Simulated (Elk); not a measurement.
## A series of single points on AgCl

System: AgCl (Fm-3m, 2 atoms in the cell).
Method: Kohn-Sham DFT of a periodic cell, PBEsol, APW+lo converged, no spin polarisation (Elk 11.2.3 (patched build)).

The 7 runs differ only in the geometry, by an even scaling of the cell at fixed fractional positions. The structure derives from an entry of the Crystallography Open Database.

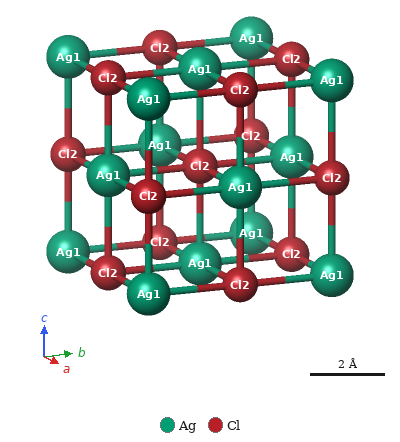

Figure 1. The structure of run 4 (ball-and-stick view of the cell 4 times as large as that of the calculation, set on its symmetry axes, seen slightly off an axis; atoms are numbered from 1 in the order of the input). An atom can appear more than once, as a periodic image.

**Input of run 4**
```
tasks
  0

xctype
  22

rgkmax
  10.0

gmaxvr
  20.0

lmaxapw
  10

lmaxo
  8

nrmtscf
  1.5

nxlo
  2

lorbcnd
  .true.

nempty
  8

epspot
  1e-06

epsengy
  1e-05

maxscl
  120

stype
  3

swidth
  0.001837466

tforce
  .true.

sppath
  './'

avec
  0.00000000000 5.16840095085 5.16840095085
  5.16840095085 0.00000000000 5.16840095085
  5.16840095085 5.16840095085 0.00000000000

atoms
  2
  'Ag.in'
  1
  0.0000000000 0.0000000000 0.0000000000   0.000 0.000 0.000
  'Cl.in'
  1
  0.5000000000 0.5000000000 0.5000000000   0.000 0.000 0.000

ngridk
  8 8 8
```

Command:
```bash
OMP_NUM_THREADS=2 elk
```

Run 5 differs from it as follows:
```diff
-  0.00000000000 5.16840095085 5.16840095085
-  5.16840095085 0.00000000000 5.16840095085
-  5.16840095085 5.16840095085 0.00000000000
+  0.00000000000 5.20262976915 5.20262976915
+  5.20262976915 0.00000000000 5.20262976915
+  5.20262976915 5.20262976915 0.00000000000
```

**Results, with one run withheld**

| run | volume per atom (Å³) | free energy per atom, from the lowest run given (meV) | gap on the mesh (eV) |
| --- | --- | --- | --- |
| 1 | 19.231 | 9.06 | 0.73 |
| 2 | 19.640 | 2.78 | 0.73 |
| 3 | 20.049 | 0.00 | 0.73 |
| 4 | 20.458 | 0.31 | 0.73 |
| 5 | 20.868 | ? | ? |
| 6 | 21.277 | 8.72 | 0.73 |
| 7 | 21.686 | 16.21 | 0.74 |

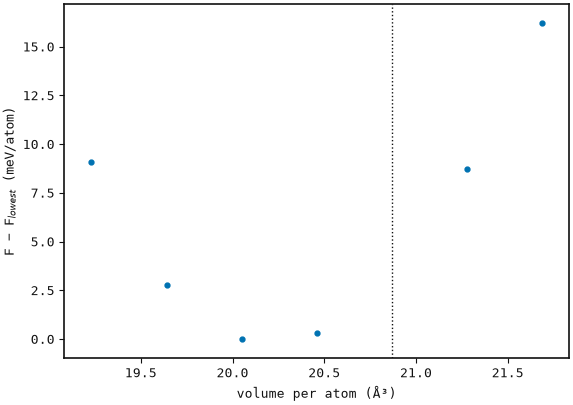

Figure 2. Free energy per atom of the runs given; the dotted line marks run 5.

Fit the runs given and predict run 5.

A cubic polynomial in V^(−2/3) (the Birch–Murnaghan form), fitted to the 6 runs given, misses them by under 0.01 meV per atom. With x = V^(−2/3) − 0.13412 Å⁻², it reads F = −0.028999 − 585.08 x + 4.378e+05 x² + 2.2229e+06 x³ (meV per atom). At run 5 it gives 3.33 meV per atom, and the run itself gives 3.33. The fit has its minimum at 20.209 Å³ per atom, where V d²F/dV² gives 56.6 GPa: the bulk modulus at this level, since symmetry fixes the shape and the positions.

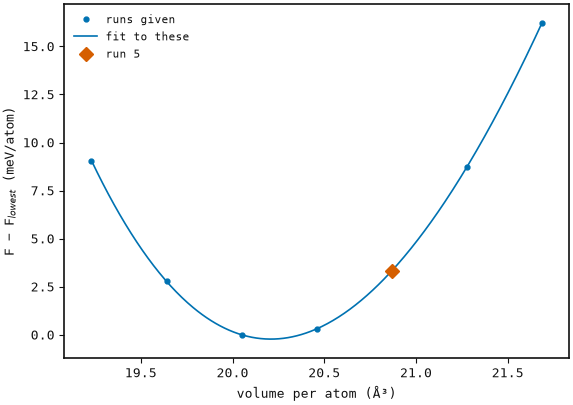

Figure 3. The fit and the withheld run.

**End of the output (run 5)**
```
[...]

Charges :
 core                        :    38.00000000
 valence                     :    26.00000000
 interstitial                :    2.588172283
 muffin-tins (core leakage)
  species : 1 (Ag)
   atom 1                    :    45.79572985     ( -0.1153519520E-05)
  species : 2 (Cl)
   atom 1                    :    15.61609787     (  0.1387828476E-04)
 total in muffin-tins        :    61.41182772
 total calculated charge     :    63.99992493
 total charge                :    64.00000000
 error                       :   0.7506642049E-04

┌──────────────────────────────┐
│ Self-consistent loop stopped │
└──────────────────────────────┘

Wrote STATE.OUT

Warning : forces can be off the total's slope at a low rgkmax or by a GGA

Forces :
 species :    1 (Ag)
  atom :    1
   Hellmann-Feynman          :     0.00000000   -0.00000000    0.00000000
   IBS                       :    -0.00000000    0.00000000   -0.00000000
   total force               :    -0.00000000   -0.00000000    0.00000000
   total magnitude           :     0.00000000
 species :    2 (Cl)
  atom :    1
   Hellmann-Feynman          :    -0.00000000    0.00000000    0.00000000
   IBS                       :     0.00000000   -0.00000000   -0.00000000
   total force               :     0.00000000    0.00000000   -0.00000000
   total magnitude           :     0.00000000
```

Warnings of the run: forces can be off the total's slope: 2 to 8 per cent in diamond at rgkmax 7 and under, 4e-4 Ha/bohr in iron by PBE: check them with a larger rgkmax.

Cost: 7 timed runs behind this (PBEsol equation of state; inputs of 2 atoms) took 27 to 30 s of wall time each (median 29 s), on 2 threads of Arm Neoverse V2. The hosts were shared with other jobs.
